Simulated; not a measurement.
HfC: several calculations on one system

## 1. A change

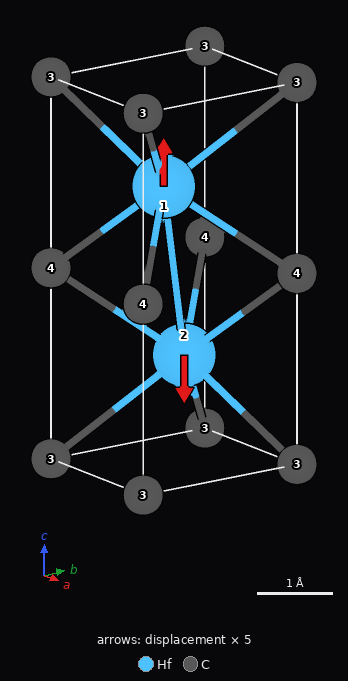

A symmetric starting cell of HfC. The red arrows show how the atoms are displaced (without the part that the change of the cell carries along), magnified 5 times. Besides, the cell is strained by −2.3 % along c and +6.7 % across it (volume +11.3 %). Style: ball-and-stick. Shown: the cell of the calculation, slightly off an axis.

The calculation used an electronic-structure code, DFT PBE, scalar-relativistic, plane waves, PAW. Settings: plane-wave cutoff 420 eV; k-point mesh 15 × 15 × 8; occupations gaussian; smearing width 0.1 eV; no spin polarisation.

### How are the atoms displaced, and what does the calculation give?

The Hf atoms are displaced by 0.14 Å relative to the cell: Hf2 0.14 Å along −c. No relaxation follows. The starting cell wasn't computed here and needn't be at equilibrium, so the pressure needn't be due to the change alone. The pressure is −18.1 GPa (not all of it need come from the change, since the unchanged cell can be under pressure at this level too). The principal stresses (compression positive) are −7.2 GPa along c and −23.6 GPa across it. The largest forces, 3.4 eV/Å, act on Hf1 and Hf2; on Hf1 it points along −c. The forces point straight back along the displacements (cosine −1.00). Some distances before and after: Hf–Hf 3.239 → 3.062 to 3.491 Å, Hf–Hf 3.343 → 3.568 Å, C–Hf 2.327 → 2.351 to 2.496 Å. The space group (tolerance 0.01 Å) goes from P6_3/mmc (No. 194) to P-3m1 (No. 164).

## 2. A change

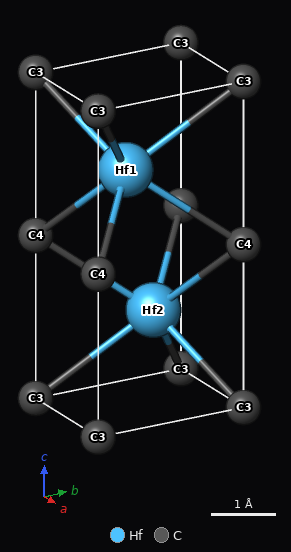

Reference structure: a symmetric starting cell of HfC. Style: ball-and-stick. Shown: the cell of the calculation, slightly off an axis.

Level of theory: DFT PBE, scalar-relativistic, plane waves, PAW. (plane-wave cutoff 420 eV; k-point mesh 12 × 12 × 8; occupations gaussian; smearing width 0.1 eV; no spin polarisation)

Now this is done to it. The cell is strained by −0.3 % along c and +5.7 % across it (volume +11.4 %) and atoms are displaced by 0.03 Å relative to the cell: C4 0.03 Å along +c, Hf1 0.03 Å along −c. No relaxation follows. The starting cell wasn't computed here and needn't be at equilibrium, so the pressure needn't be due to the change alone.

Input file:
```yaml
crystal:
  lattice:
    - [3.5339777054, 0.0, 0.0]
    - [-1.7669888526, 3.0605144692, 0.0]
    - [0.0, 0.0, 5.1879903194]
  atoms:
    - { symbol: Hf, position: [0.66666667, 0.33333333, 0.7442337788] }
    - { symbol: Hf, position: [0.33333333, 0.66666667, 0.2442337788] }
    - { symbol: C, position: [0.0, 0.0, 0.0057662212] }
    - { symbol: C, position: [0.0, 0.0, 0.5057662212] }
basis:
  ecutwfc: 420
kpoints:
  mp_grid: { grid: [12, 12, 8] }
hamiltonian:
  xc: pbe
scf:
  occupations: { method: gaussian, width: 0.1 }
output:
  forces: true
  stress: true
  eigenvalues: true
```

Run as
```bash
dft run input.yaml --threads 1 --pin off --max-ram 1331MiB --backend cpu --events-out ev --progress --plain --runs-dir out
```

### Predict the response.

Among the bonded contacts that change: C–Hf 2.327 → 2.386 to 2.450 Å. The space group (tolerance 0.01 Å) goes from P6_3/mmc (No. 194) to P6_3mc (No. 186). The pressure is −20.9 GPa (not all of it need come from the change, since the unchanged cell can be under pressure at this level too). The principal stresses (compression positive) are −10.7 GPa along c and −26.0 GPa across it. The largest forces, 0.2 eV/Å, act on Hf1, Hf2, C3 and C4; on Hf1 it points along +c.

Drawn alike, the variant:

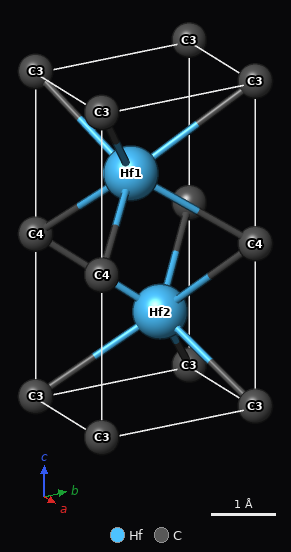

## 3. Distortion

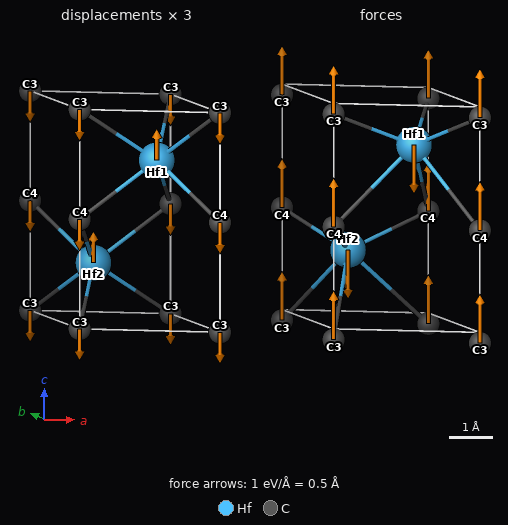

Left: a symmetric starting cell of HfC, with orange arrows for the displacements applied to it (without the part that the change of the cell carries along). Right: the displaced structure with the computed forces. Besides, the cell is strained by +2.7 % along c and +4.2 % across it (volume +11.6 %). Style: ball-and-stick. Shown: the cell of the calculation, slightly off an axis.

Computed with an electronic-structure code, DFT PBE, scalar-relativistic, plane waves, PAW. (plane-wave cutoff 420 eV; k-point mesh 12 × 12 × 8; occupations gaussian; smearing width 0.1 eV; no spin polarisation)

Where do the forces point?

Answer. Atoms are displaced by 0.26 Å relative to the cell: C4 0.26 Å along −c, Hf1 0.26 Å along +c. No relaxation follows. The starting cell wasn't computed here and needn't be at equilibrium, so the pressure needn't be due to the change alone. Near-neighbour distances before and after: C–Hf 2.327 → 2.173 to 2.733 Å. The space group (tolerance 0.01 Å) goes from P6_3/mmc (No. 194) to P6_3mc (No. 186). The pressure is −6.1 GPa (not all of it need come from the change, since the unchanged cell can be under pressure at this level too). The principal stresses (compression positive) are 0.5 GPa along c and −9.4 GPa across it. The largest forces, 2.4 eV/Å, act on Hf1, Hf2, C3 and C4; on C3 it points along +c. The forces point straight back along the displacements (cosine −1.00).

Cost: 3 timed runs behind this (PBE single point; inputs of 4 atoms) took 14 to 23 s of wall time each, on one thread (processor not recorded). The program was a development build.
